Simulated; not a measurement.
# Calculations on ZrSeS

## 1. Relaxation

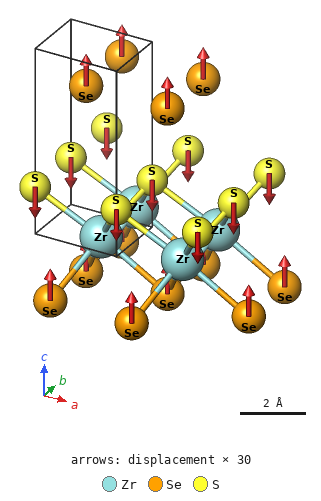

A relaxation of solid ZrSeS (set up in P3m1). The starting structure is drawn; red arrows show the displacements (the part carried along by the change of the cell is left out), 30 times their true length.

The picture is a ball-and-stick view of the cell of the calculation, repeated 2 × 2 × 1 with one cell outlined, seen from a free direction.

Case: volume × 1.03, shape and atoms relaxed.

Method: DFT PBE+D3(BJ), scalar-relativistic, plane waves, PAW. (plane-wave cutoff 420 eV; k-point mesh 12 × 12 × 6; occupations gaussian; smearing width 0.02 eV; no spin polarisation; cell relaxed at fixed volume; force threshold 0.01 eV/Å; at most 30 steps)

> Describe the change and its energy.

The energy falls by 3.7 meV per atom in 3 accepted moves (5 points after the start). The largest force component goes from 0.31 to 0.0014 eV/Å. Pressure: −2.56 GPa at the start and −0.85 GPa at the end. The line search rejected the trial step at point 1 of the run, counted from 0. At 1 point the geometry stayed and the basis and grid were re-selected for the new cell (energy shift of less than 0.05 meV per atom at most each time). The largest moves relative to the cell, 0.034 Å, are those of Se and S atoms. By element the largest moves are Se 0.034 Å, S 0.034 Å. Zr stays in place. The drawn cell changes at constant volume: a = b 3.723 → 3.704 Å (−0.5 %), c 5.945 → 6.007 Å (+1.0 %). Some distances before and after: S–Zr 2.576 → 2.557 Å, Se–Zr 2.717 → 2.698 Å. The space group stays P3m1 (No. 156). The run took roughly 110 core-seconds on a shared host.

## 2. Relaxation

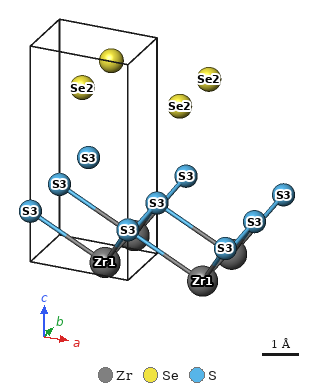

Solid ZrSeS (set up in P3m1), before the relaxation. A ball-and-stick model of the cell of the calculation, repeated 2 × 2 × 1 with one cell outlined, seen slightly off an axis.

Theory: DFT PBE+D3(BJ), scalar-relativistic, plane waves, PAW.

The input:
```yaml
crystal:
  lattice:
    - [3.7500238339, 0.0, 0.0]
    - [-1.8750119169, 3.2476159049, 0.0]
    - [0.0, 0.0, 6.2348208942]
  atoms:
    - { symbol: Zr, position: [0.66666667, 0.33333333, 0.01250955] }
    - { symbol: Se, position: [0.33333333, 0.66666667, 0.75337843] }
    - { symbol: S, position: [0.0, 0.0, 0.23411203] }
basis:
  ecutwfc: 420
kpoints:
  mp_grid: { grid: [9, 9, 6] }
hamiltonian:
  xc: pbe
  dispersion: d3bj
scf:
  occupations: { method: gaussian, width: 0.02 }
output:
  forces: true
  stress: true
  eigenvalues: true
relax:
  adjacent_minimum: "off"
  f_tol: 0.005
  max_steps: 80
  cell: { stress_tol: 0.05 }
```

### Predict the outcome.

The atom that moves furthest relative to the cell is Se2 (0.11 Å along −c). By element the largest moves are Se 0.11 Å, S 0.11 Å, Zr 0.01 Å. The volume changes by −8.8 %, with a = b 3.750 → 3.687 Å (−1.7 %), c 6.235 → 5.886 Å (−5.6 %). Some distances before and after: Zr1–S3 2.568 → 2.551 Å, Zr1–Se2 2.701 → 2.691 Å. The space group stays P3m1 (No. 156). The energy falls by 16.4 meV per atom in 4 accepted moves (7 points after the start). Largest force component: 0.15 eV/Å at the start, 0.00072 eV/Å at the end. Pressure: −1.82 GPa at the start and 0.00 GPa at the end. The line search rejected the trial steps at points 1, 4 of the run, counted from 0. At 1 point the geometry stayed and the basis and grid were re-selected for the new cell (energy shift of 0.2 meV per atom at most each time).

After the run, drawn alike:

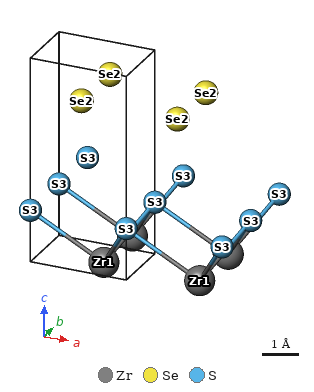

## 3. A change

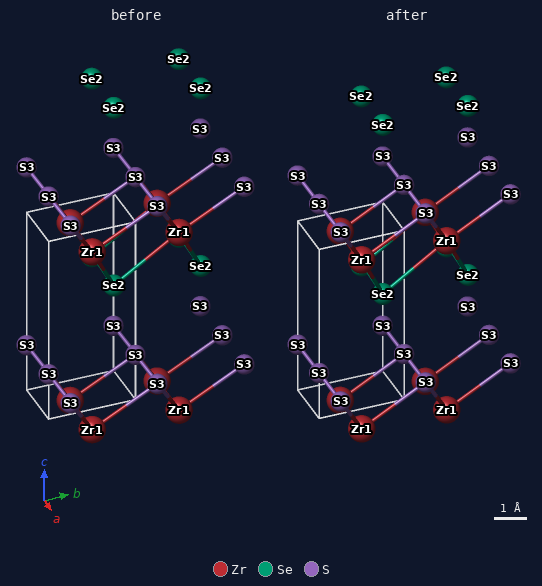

Left: crystalline ZrSeS (set up in P3m1). Right: the same structure after one change, at the same scale. Style: ball-and-stick. Shown: the cell of the calculation, repeated 2 × 2 × 2 with one cell outlined, slightly off an axis.

Theory: DFT PBE+D3(BJ), scalar-relativistic, plane waves, PAW. Settings: plane-wave cutoff 420 eV; k-point mesh 12 × 12 × 6; occupations gaussian; smearing width 0.02 eV; no spin polarisation.

Q: What distinguishes the right structure from the left one?

A: The volume is changed by −9.0 %. The cell's shape and the atoms are relaxed at that volume.

Q: How do the computed properties respond?

A: It costs 25.9 meV per atom. Pressure: 0.0 GPa before, 4.6 GPa after. The drawn cell changes as follows: a = b 3.687 → 3.605 Å (−2.2 %), c 5.886 → 5.601 Å (−4.9 %); the volume changes by −9.0 %. S3 moves most relative to the cell: 0.091 Å along +c. Largest moves by element: S 0.091 Å, Se 0.089 Å, Zr 0.002 Å. Some distances before and after: Se–Zr 2.691 → 2.659 Å, S–Zr 2.551 → 2.526 Å. The space group stays P3m1 (No. 156).

Hardware for the timed runs behind this: one thread of Intel Xeon Platinum 8488C (Sapphire Rapids), where recorded. Some machines were shared with other jobs. The program was a development build.
